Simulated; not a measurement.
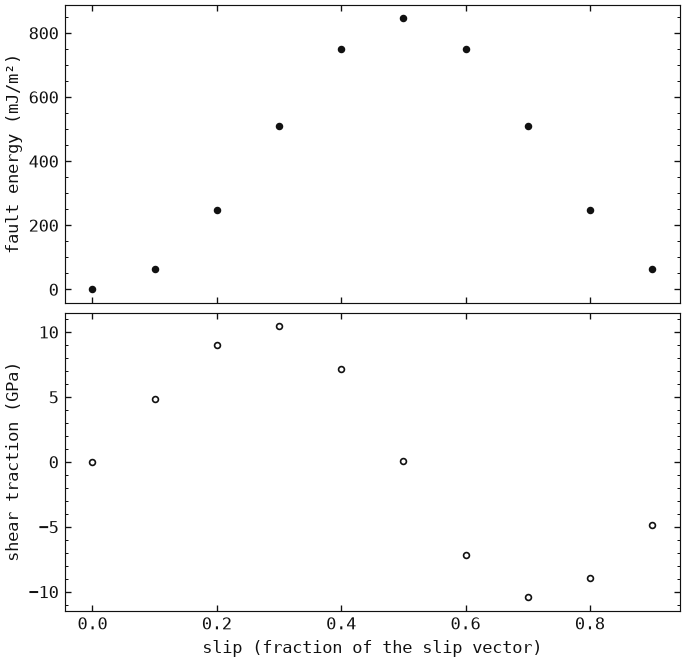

Figure. Fault energy and shear traction against slip for Si, space group P6/mmm (No. 191).

The points at slip 0.6, 0.7, 0.8 and 0.9 follow from computed ones by symmetry.

The highest fault energy among the points, the barrier to rigid slip along this vector, is 845 mJ/m² at slip 0.5; no local minimum, hence no metastable fault, shows among the points. The shear traction goes from 0.00 GPa at slip 0.0 to −4.87 GPa at 0.9, not monotonically, with a high of 10.43 GPa at 0.3 and a low of −10.43 GPa at 0.7. The spacing at cut is 2.47 Å.

Method: rigid slide of a crystal across a plane by tilting cell vector c, one fault a cell, unrelaxed, by plane-wave density functional theory with PAW datasets, free energies less that of the undisturbed cell; scalar-relativistic. Level: LDA, no spin polarisation.

```
          setting                                       value
      wave cutoff                                      420 eV
           k mesh                                     26×26×6
      occupations                                    Gaussian
   smearing width                                     0.15 eV
          k shift                      (0, 0, 0) (mesh steps)
            start                                     relaxed
height of the cut               0 (fraction of cell vector c)
      slip vector  (1, 0) (multiples of cell vectors a and b)
```

The given structure:
```yaml
crystal:
  lattice:
    - [-2.60849, 0.00000, 0.00000]
    - [-1.30425, -2.25902, 0.00000]
    - [0.00000, 0.00000, 9.88304]
  atoms:
    - { symbol: Si, position: [0.00000, 0.00000, 0.87500] }
    - { symbol: Si, position: [0.00000, 0.00000, 0.12500] }
    - { symbol: Si, position: [0.00000, 0.00000, 0.37500] }
    - { symbol: Si, position: [0.00000, 0.00000, 0.62500] }
```

Run times: 6 of the runs behind this (LDA single point; inputs of 4 atoms) took 9.1 to 35 s of wall time each (median 29 s), on 2 threads of Intel Xeon Platinum 8259CL (Skylake/Cascade Lake). Launch command: `dft run input.yaml --threads 2 --pin off --max-ram 5120MiB --backend cpu --events-out ev --progress --plain --runs-dir out`. The hosts were shared, and the program was a development build.
